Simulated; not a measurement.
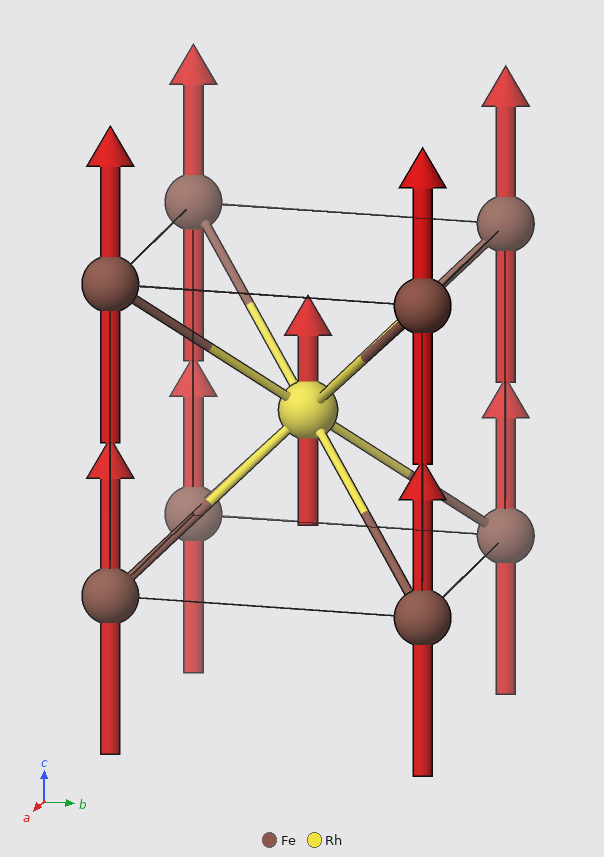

This ball-and-stick model is shown slightly off an axis. The edges of the simulation cell are marked. Arrows are the site magnetic moments above 0.25 μB; longer means larger, and red and blue are up and down (without spin-orbit coupling the axis itself is arbitrary).

This is the state reached for FeRh. Calculation details: unnamed code, DFT PBEsol, scalar-relativistic, plane waves, PAW; 420 eV cutoff, a 14×14×14 k-point grid, Gaussian smearing of 0.1 eV, collinear spins.

Classify the order and state the moments.

Ferromagnetic (within this cell). Site moments: 1 Fe +3.2 μB and 1 Rh +1.0 μB. The net spin moment of the whole cell is 4.2 μB.

Starting structure: a structure listed in the Materials Project. It was relaxed with DFT PBEsol, scalar-relativistic, plane waves, PAW under a constraint or pressure on the cell, so some stress remains.

Timing: the run behind this (2 atoms in its input) took 13 s on one thread (processor not recorded). The program was a development build.
